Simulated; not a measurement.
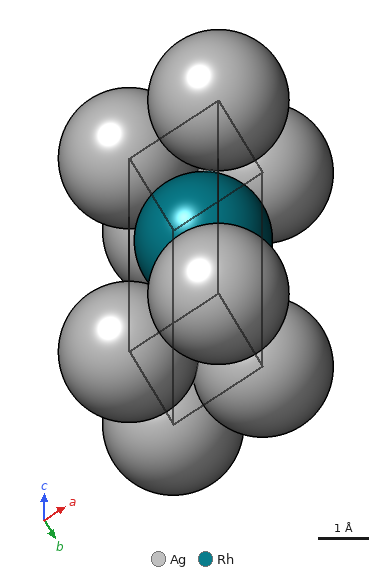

A space-filling rendering, viewed from a general direction. The parallelepiped is the conventional unit cell. Cell: a = 2.769 Å, b = 2.769 Å, c = 4.773 Å, α = 90.00°, β = 90.00°, γ = 120.00°.

- Formula: AgRh.
- The atoms follow space group P-6m2 (No. 187); the Bravais lattice is primitive hexagonal.
- The cell has 2 atoms, namely 1 Ag, 1 Rh.
- Around each Ag lie six Ag and six Rh in an anticuboctahedral arrangement (about 2.8 Å to Ag, 2.9 Å to Rh). The coordination shell of Rh holds six Ag and six Rh in an anticuboctahedral arrangement (about 2.9 Å to Ag, 2.8 Å to Rh).

The initial geometry was a structure listed in the Materials Project. The geometry was optimised with DFT PBE, scalar-relativistic, plane waves, PAW.

Time and hardware: the PBE cell relaxation behind this (2 atoms in its input) took 3.4 min of wall time on one thread of Arm Neoverse V2, with a peak memory of 0.58 GiB. The host was shared, so the time is rough. The program was a development build.
